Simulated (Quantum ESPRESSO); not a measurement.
# TiO (P-6m2) in Quantum ESPRESSO: a series of runs

Aim: see how the results for TiO move with the level of theory and the settings. Levels: PBEsol, LDA. Tasks: band structure, single point, equation of state.

All numbers are computed with Quantum ESPRESSO 7.5; they aren't measurements. Logs are shortened: lines on timing, memory, paths and dates and some standing lists are left out, and cuts for length are marked.

## 1. Starting point

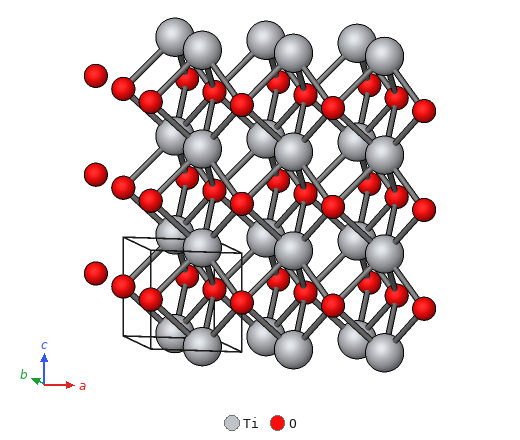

The structure, seen slightly off an axis (titanium light grey, oxygen red).

## 2. Band structure, PBEsol

Contents of pw.in:

```
&CONTROL
  calculation = 'scf'
  prefix = 'pwscf'
  outdir = './tmp'
  pseudo_dir = './pseudo'
  tprnfor = .true.
  tstress = .true.
  disk_io = 'low'
/
&SYSTEM
  ibrav = 0
  celldm(1) = 8
  nat = 2
  ntyp = 2
  ecutwfc = 45
  ecutrho = 360
  nbnd = 15
  occupations = 'smearing'
  smearing = 'fd'
  degauss = 0.00367493
/
&ELECTRONS
  conv_thr = 4d-10
  electron_maxstep = 120
  mixing_beta = 0.5
/
ATOMIC_SPECIES
Ti    47.8670 ti_pbesol_v1.4.uspp.F.UPF
O     15.9990 o_pbesol_v1.2.uspp.F.UPF
CELL_PARAMETERS alat
  0.7159699854676   0.0000000000000   0.0000000000000
 -0.3579849927338   0.6200481957690   0.0000000000000
  0.0000000000000   0.0000000000000   0.7647957842126
ATOMIC_POSITIONS crystal
Ti     0.6666666667    0.3333333333    0.0000000000
O      0.0000000000    0.0000000000    0.5000000000
K_POINTS automatic
10 10 8 0 0 0
```

Contents of bands.in:

```
&CONTROL
  calculation = 'bands'
  prefix = 'pwscf'
  outdir = './tmp'
  pseudo_dir = './pseudo'
  disk_io = 'low'
  verbosity = 'high'
/
&SYSTEM
  ibrav = 0
  celldm(1) = 8
  nat = 2
  ntyp = 2
  ecutwfc = 45
  ecutrho = 360
  nbnd = 15
  occupations = 'smearing'
  smearing = 'fd'
  degauss = 0.00367493
/
&ELECTRONS
  conv_thr = 1d-08
  electron_maxstep = 120
  mixing_beta = 0.5
  diago_full_acc = .true.
  startingwfc = 'random'
/
ATOMIC_SPECIES
Ti    47.8670 ti_pbesol_v1.4.uspp.F.UPF
O     15.9990 o_pbesol_v1.2.uspp.F.UPF
CELL_PARAMETERS alat
  0.7159699854676   0.0000000000000   0.0000000000000
 -0.3579849927338   0.6200481957690   0.0000000000000
  0.0000000000000   0.0000000000000   0.7647957842126
ATOMIC_POSITIONS crystal
Ti     0.6666666667    0.3333333333    0.0000000000
O      0.0000000000    0.0000000000    0.5000000000
K_POINTS crystal
60
 0.0000000000  0.0000000000  0.0000000000 1
 0.0714285714  0.0000000000  0.0000000000 1
 0.1428571429  0.0000000000  0.0000000000 1
 0.2142857143  0.0000000000  0.0000000000 1
 0.2857142857  0.0000000000  0.0000000000 1
 0.3571428571  0.0000000000  0.0000000000 1
 0.4285714286  0.0000000000  0.0000000000 1
 0.5000000000  0.0000000000  0.0000000000 1
 0.4444444444  0.1111111111  0.0000000000 1
 0.3888888889  0.2222222222  0.0000000000 1
 0.3333333333  0.3333333333  0.0000000000 1
 0.2916666667  0.2916666667  0.0000000000 1
 0.2500000000  0.2500000000  0.0000000000 1
 0.2083333333  0.2083333333  0.0000000000 1
 0.1666666667  0.1666666667  0.0000000000 1
 0.1250000000  0.1250000000  0.0000000000 1
 0.0833333333  0.0833333333  0.0000000000 1
 0.0416666667  0.0416666667  0.0000000000 1
 0.0000000000  0.0000000000  0.0000000000 1
 0.0000000000  0.0000000000  0.0833333333 1
 0.0000000000  0.0000000000  0.1666666667 1
 0.0000000000  0.0000000000  0.2500000000 1
 0.0000000000  0.0000000000  0.3333333333 1
 0.0000000000  0.0000000000  0.4166666667 1
 0.0000000000  0.0000000000  0.5000000000 1
 0.0714285714  0.0000000000  0.5000000000 1
 0.1428571429  0.0000000000  0.5000000000 1
 0.2142857143  0.0000000000  0.5000000000 1
 0.2857142857  0.0000000000  0.5000000000 1
 0.3571428571  0.0000000000  0.5000000000 1
 0.4285714286  0.0000000000  0.5000000000 1
 0.5000000000  0.0000000000  0.5000000000 1
 0.4583333333  0.0833333333  0.5000000000 1
 0.4166666667  0.1666666667  0.5000000000 1
 0.3750000000  0.2500000000  0.5000000000 1
 0.3333333333  0.3333333333  0.5000000000 1
 0.2962962963  0.2962962963  0.5000000000 1
 0.2592592593  0.2592592593  0.5000000000 1
 0.2222222222  0.2222222222  0.5000000000 1
 0.1851851852  0.1851851852  0.5000000000 1
 0.1481481481  0.1481481481  0.5000000000 1
 0.1111111111  0.1111111111  0.5000000000 1
 0.0740740741  0.0740740741  0.5000000000 1
 0.0370370370  0.0370370370  0.5000000000 1
 0.0000000000  0.0000000000  0.5000000000 1
 0.5000000000  0.0000000000  0.5000000000 1
 0.5000000000  0.0000000000  0.4166666667 1
 0.5000000000  0.0000000000  0.3333333333 1
 0.5000000000  0.0000000000  0.2500000000 1
 0.5000000000  0.0000000000  0.1666666667 1
 0.5000000000  0.0000000000  0.0833333333 1
 0.5000000000  0.0000000000  0.0000000000 1
 0.3333333333  0.3333333333  0.0000000000 1
 0.3333333333  0.3333333333  0.0714285714 1
 0.3333333333  0.3333333333  0.1428571429 1
 0.3333333333  0.3333333333  0.2142857143 1
 0.3333333333  0.3333333333  0.2857142857 1
 0.3333333333  0.3333333333  0.3571428571 1
 0.3333333333  0.3333333333  0.4285714286 1
 0.3333333333  0.3333333333  0.5000000000 1
```

Potentials or basis: GBRV 1.5 PBEsol.

The run is started by

```console
> OMP_NUM_THREADS=1 mpirun -n 2 pw.x -nk 2 -in pw.in > pw.out
> OMP_NUM_THREADS=1 mpirun -n 2 pw.x -nk 2 -in bands.in > bands.out
```

pw.out:

```text
This program is part of the open-source Quantum ESPRESSO suite
     for quantum simulation of materials; please cite
[... 13 lines left out ...]
     --------------------
     sticks:   dense  smooth     PW     G-vecs:    dense   smooth      PW
     Sum         817     421    121                20065     7071    1251

     Using Slab Decomposition

     bravais-lattice index     =            0
     lattice parameter (alat)  =       8.0000  a.u.
     unit-cell volume          =     173.8344 (a.u.)^3
     number of atoms/cell      =            2
     number of atomic types    =            2
     number of electrons       =        18.00
     number of Kohn-Sham states=           15
     kinetic-energy cutoff     =      45.0000  Ry
     charge density cutoff     =     360.0000  Ry
     scf convergence threshold =      4.0E-10
     mixing beta               =       0.5000
     number of iterations used =            8  plain     mixing
     Exchange-correlation= SLA  PW   PSX  PSC
                           (   1   4  10   8   0   0   0)

     celldm(1)=   8.000000  celldm(2)=   0.000000  celldm(3)=   0.000000
     celldm(4)=   0.000000  celldm(5)=   0.000000  celldm(6)=   0.000000

     crystal axes: (cart. coord. in units of alat)
               a(1) = (   0.715970   0.000000   0.000000 )
               a(2) = (  -0.357985   0.620048   0.000000 )
               a(3) = (   0.000000   0.000000   0.764796 )

     reciprocal axes: (cart. coord. in units 2 pi/alat)
               b(1) = (  1.396707  0.806389 -0.000000 )
               b(2) = (  0.000000  1.612778  0.000000 )
               b(3) = (  0.000000 -0.000000  1.307539 )

     PseudoPot. # 1 for Ti read from file:
     ti_pbesol_v1.4.uspp.F.UPF
     Pseudo is Ultrasoft + core correction, Zval = 12.0
     Generated by new atomic code, or converted to UPF format
     Using radial grid of  851 points,  6 beta functions with:
                l(1) =   0
                l(2) =   0
                l(3) =   1
                l(4) =   1
                l(5) =   2
                l(6) =   2
     Q(r) pseudized with  6 coefficients,  rinner =    1.000   1.000   1.000
                                                       1.000   1.000

     PseudoPot. # 2 for O  read from file:
     o_pbesol_v1.2.uspp.F.UPF
     Pseudo is Ultrasoft + core correction, Zval =  6.0
     Generated by new atomic code, or converted to UPF format
     Using radial grid of  737 points,  5 beta functions with:
                l(1) =   0
                l(2) =   0
                l(3) =   1
                l(4) =   1
                l(5) =   2
     Q(r) pseudized with  8 coefficients,  rinner =    0.900   0.900   0.900
                                                       0.900   0.900

     atomic species   valence    mass     pseudopotential
     Ti               12.00    47.86700     Ti( 1.00)
     O                 6.00    15.99900     O ( 1.00)

     12 Sym. Ops. (no inversion) found

   Cartesian axes

     site n.     atom                  positions (alat units)
         1        Ti     tau(   1) = (   0.3579850   0.2066827   0.0000000  )
         2        O      tau(   2) = (   0.0000000   0.0000000   0.3823979  )

     number of k points=    70  Fermi-Dirac smearing, width (Ry)=  0.0037
                       cart. coord. in units 2pi/alat
        k(    1) = (   0.0000000   0.0000000   0.0000000), wk =   0.0025000
        k(    2) = (   0.0000000   0.0000000   0.1634423), wk =   0.0050000
        k(    3) = (   0.0000000   0.0000000   0.3268846), wk =   0.0050000
        k(    4) = (   0.0000000   0.0000000   0.4903270), wk =   0.0050000
        k(    5) = (   0.0000000   0.0000000  -0.6537693), wk =   0.0025000
        k(    6) = (   0.0000000   0.1612778   0.0000000), wk =   0.0150000
[... 62 lines left out ...]
        k(   69) = (   0.4190120   0.7257500   0.4903270), wk =   0.0300000
        k(   70) = (   0.4190120   0.7257500  -0.6537693), wk =   0.0150000

     Dense  grid:    20065 G-vectors     FFT dimensions: (  36,  36,  40)

[... 52 lines left out ...]

          k = 0.0000 0.0000 0.1634 (   889 PWs)   bands (ev):

   -46.0720 -22.4902 -22.1360 -22.1360  -7.7698   6.5283   7.9040   7.9040
     9.9439  12.4465  12.4465  12.6466  13.2979  13.2979  23.1958

          k = 0.0000 0.0000 0.3269 (   889 PWs)   bands (ev):

   -46.0678 -22.5482 -22.1322 -22.1322  -7.5901   5.4334   7.9866   7.9866
    10.8320  12.0861  12.0861  13.3678  13.3678  13.7378  21.2996

          k = 0.0000 0.0000 0.4903 (   877 PWs)   bands (ev):

   -46.0635 -22.6056 -22.1283 -22.1283  -7.4033   4.6209   8.0667   8.0667
    11.5092  11.8607  11.8607  13.2973  13.2973  15.2599  19.1570
[... 93 lines left out ...]
   -46.0233 -22.4874 -22.4498 -22.2049  -7.1079   5.3332   6.2693   7.5161
    10.5665  12.5203  13.2577  13.4943  13.8548  16.8135  20.9010

          k = 0.0000 0.6451 0.4903 (   882 PWs)   bands (ev):

   -46.0194 -22.5331 -22.4396 -22.2001  -7.0804   5.4760   6.0007   7.3017
    10.7708  12.5765  13.4292  13.5144  13.9600  17.4234  21.0550

          k = 0.0000 0.6451-0.6538 (   888 PWs)   bands (ev):

   -46.0178 -22.5521 -22.4353 -22.1981  -7.0692   5.5359   5.8926   7.2179
    10.8474  12.6412  13.4001  13.6080  14.0130  17.6236  21.2115

          k = 0.0000-0.8064 0.0000 (   880 PWs)   bands (ev):

   -46.0240 -22.4995 -22.4158 -22.2193  -7.0699   4.9063   6.6725   7.8481
    10.0714  12.8049  13.1866  13.5292  13.8821  16.0515  20.1614

          k = 0.0000-0.8064 0.1634 (   890 PWs)   bands (ev):

   -46.0224 -22.4948 -22.4347 -22.2173  -7.0651   4.9754   6.5561   7.7287
    10.2220  12.8077  12.9804  13.7311  13.8983  16.4415  20.1061

          k = 0.0000-0.8064 0.3269 (   898 PWs)   bands (ev):

   -46.0186 -22.4846 -22.4789 -22.2125  -7.0539   5.1508   6.2852   7.4658
    10.5345  12.5306  13.3819  13.7554  13.9421  17.1873  20.1263

          k = 0.0000-0.8064 0.4903 (   890 PWs)   bands (ev):

   -46.0147 -22.5253 -22.4718 -22.2076  -7.0436   5.3819   5.9683   7.2306
    10.7958  12.5773  13.6476  13.7417  14.0125  17.6247  20.6176

          k = 0.0000-0.8064-0.6538 (   892 PWs)   bands (ev):

   -46.0131 -22.5439 -22.4671 -22.2056  -7.0396   5.6280   5.6860   7.1396
    10.9028  12.6494  13.5893  13.8532  14.0770  17.7134  21.5972

          k = 0.1397 0.2419 0.0000 (   880 PWs)   bands (ev):

   -46.0605 -22.4525 -22.2341 -22.1622  -7.6436   6.8170   7.0675   7.8486
     9.8713  12.2494  12.9782  13.0220  13.3415  13.4657  23.8928

          k = 0.1397 0.2419 0.1634 (   881 PWs)   bands (ev):

   -46.0588 -22.4754 -22.2315 -22.1605  -7.5881   6.4922   6.9893   7.8456
    10.2271  12.2281  12.6747  12.9885  13.3303  14.0957  23.2543

          k = 0.1397 0.2419 0.3269 (   880 PWs)   bands (ev):

   -46.0546 -22.5302 -22.2254 -22.1563  -7.4518   5.6483   7.1544   7.8256
    10.7846  12.1027  12.4426  12.9569  13.5046  15.0567  21.5734
[... 173 lines left out ...]
   -46.0133 -22.4730 -22.4068 -22.3369  -6.9954   5.7700   6.1482   6.4310
    11.3189  12.6005  13.0390  13.2033  13.9534  18.8584  20.7984

          k = 0.4190 0.7258 0.4903 (   880 PWs)   bands (ev):

   -46.0095 -22.5168 -22.3969 -22.3296  -6.9993   5.6496   5.8714   6.6761
    11.3262  12.7578  13.2574  13.8139  13.9157  18.6124  20.6938

          k = 0.4190 0.7258-0.6538 (   878 PWs)   bands (ev):

   -46.0079 -22.5349 -22.3928 -22.3265  -7.0010   5.5845   5.7531   6.8164
    11.3374  12.7689  13.3787  13.9046  14.1135  18.4522  20.7299

     the Fermi energy is    11.6874 ev

!    total energy              =    -151.52043783 Ry
     estimated scf accuracy    <          2.9E-10 Ry
     smearing contrib. (-TS)   =      -0.00007199 Ry
     internal energy E=F+TS    =    -151.52036584 Ry

     The total energy is F=E-TS. E is the sum of the following terms:
     one-electron contribution =     -46.69625995 Ry
     hartree contribution      =      30.88818294 Ry
     xc contribution           =     -24.86381566 Ry
     ewald contribution        =    -110.84847317 Ry

     convergence has been achieved in   9 iterations

     negative rho (up, down):  5.226E-04 0.000E+00

     Forces acting on atoms (cartesian axes, Ry/au):

     atom    1 type  1   force =     0.00000000    0.00000000    0.00000000
     atom    2 type  2   force =     0.00000000    0.00000000    0.00000000

     Total force =     0.000000     Total SCF correction =     0.000000

     Computing stress (Cartesian axis) and pressure

     negative rho (up, down):  5.226E-04 0.000E+00
          total   stress  (Ry/bohr**3)                   (kbar)     P=     -403.97
  -0.00229471  -0.00000000  -0.00000000         -337.56       -0.00       -0.00
  -0.00000000  -0.00229471  -0.00000000           -0.00     -337.56       -0.00
   0.00000000   0.00000000  -0.00364900            0.00        0.00     -536.79

=------------------------------------------------------------------------------=
   JOB DONE.
=------------------------------------------------------------------------------=
```

Run time: 13 s. Hardware: 2 MPI ranks of Intel Xeon Platinum 8259CL at 2.50GHz (Skylake/Cascade Lake), shared host; peak memory 0.18 GiB.

Results:

```yaml
Free_energy: -2061.5406 eV
Pressure: -40.4 GPa
Band_gap_on_the_k_mesh: none (metal or under the smearing width)
```

Stress tensor (GPa, compression positive):
```
-33.76   0.00   0.00
  0.00 -33.76   0.00
  0.00   0.00 -53.68
```

Levels at the corners of the path, in eV from the Fermi level:
| point | band 5 | band 6 | band 7 | band 8 | band 9 | band 10 | band 11 | band 12 | band 13 | band 14 |
| --- | --- | --- | --- | --- | --- | --- | --- | --- | --- | --- |
| Γ | -19.53 | -4.45 | -3.82 | -3.82 | -2.35 | 0.56 | 1.02 | 1.02 | 1.46 | 1.46 |
| M | -18.76 | -6.78 | -5.01 | -3.84 | -1.62 | 1.12 | 1.50 | 1.84 | 2.19 | 4.36 |
| K | -18.66 | -5.95 | -5.49 | -4.99 | -0.01 | 0.31 | 0.59 | 0.99 | 2.57 | 7.92 |
| Γ | -19.53 | -4.45 | -3.82 | -3.82 | -2.35 | 0.56 | 1.02 | 1.02 | 1.46 | 1.46 |
| A | -19.01 | -7.36 | -3.59 | -3.59 | 0.08 | 0.11 | 0.11 | 1.55 | 1.55 | 5.21 |
| L | -18.73 | -6.06 | -6.00 | -4.55 | -0.78 | 0.96 | 1.90 | 2.17 | 2.39 | 6.03 |
| H | -18.68 | -6.13 | -5.92 | -4.90 | -0.29 | 1.09 | 1.73 | 2.19 | 2.44 | 6.91 |
| A | -19.01 | -7.36 | -3.59 | -3.59 | 0.08 | 0.11 | 0.11 | 1.55 | 1.55 | 5.21 |
| L | -18.73 | -6.06 | -6.00 | -4.55 | -0.78 | 0.96 | 1.90 | 2.17 | 2.39 | 6.03 |
| M | -18.76 | -6.78 | -5.01 | -3.84 | -1.62 | 1.12 | 1.50 | 1.84 | 2.19 | 4.36 |
| K | -18.66 | -5.95 | -5.49 | -4.99 | -0.01 | 0.31 | 0.59 | 0.99 | 2.57 | 7.92 |
| H | -18.68 | -6.13 | -5.92 | -4.90 | -0.29 | 1.09 | 1.73 | 2.19 | 2.44 | 6.91 |

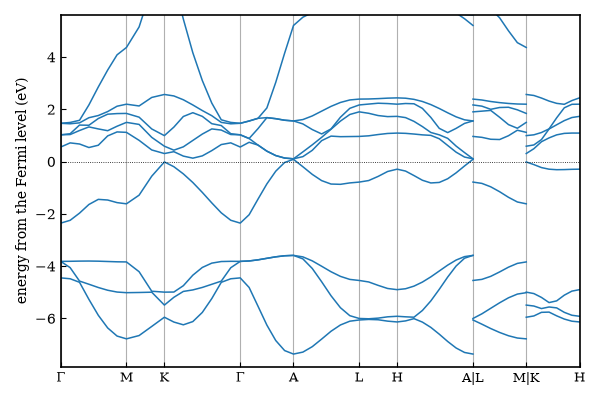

Bands along the path. Deeper bands lie below the picture.

Caveat: a pressure of tens of GPa on the cell as given is suspect, and the run, the potentials or the cell itself is likely at fault; semilocal functionals often make such compounds metallic where correlation or magnetic order opens a gap, which also shifts bond lengths.

## 3. Single point, LDA, 12.11 Å³/atom

Contents of pw.in:

```
&CONTROL
  calculation = 'scf'
  prefix = 'pwscf'
  outdir = './tmp'
  pseudo_dir = './pseudo'
  tprnfor = .true.
  tstress = .true.
  disk_io = 'nowf'
/
&SYSTEM
  ibrav = 0
  nat = 2
  ntyp = 2
  ecutwfc = 45
  ecutrho = 360
  nbnd = 15
  occupations = 'smearing'
  smearing = 'fd'
  degauss = 0.00367493
/
&ELECTRONS
  conv_thr = 4d-10
  electron_maxstep = 120
  mixing_beta = 0.5
/
ATOMIC_SPECIES
Ti    47.8670 ti_lda_v1.4.uspp.F.UPF
O     15.9990 o_lda_v1.2.uspp.F.UPF
CELL_PARAMETERS angstrom
   2.9691254955    0.0000000000    0.0000000000
  -1.4845627478    2.5713381062    0.0000000000
   0.0000000000    0.0000000000    3.1716059442
ATOMIC_POSITIONS crystal
Ti     0.6666666667    0.3333333333    0.0000000000
O      0.0000000000    0.0000000000    0.5000000000
K_POINTS automatic
10 10 8 0 0 0
```

Potentials or basis: GBRV 1.5 LDA.

The run is started by

```console
> OMP_NUM_THREADS=1 mpirun -n 2 pw.x -nk 2 -in pw.in > pw.out
```

It took 8.3 s on 2 MPI ranks of Intel Xeon Platinum 8259CL at 2.50GHz (Skylake/Cascade Lake), shared host; peak memory 0.18 GiB.

It converged, with:

```
Free energy            : -2063.9987 eV
Pressure               : -42.4 GPa
Band gap on the k mesh : none (metal or under the smearing width)
```

Caveat: the cell as given lies far from equilibrium; semilocal functionals often make such compounds metallic where correlation or magnetic order opens a gap, which also shifts bond lengths.

(Continued in part 2 of 2.)
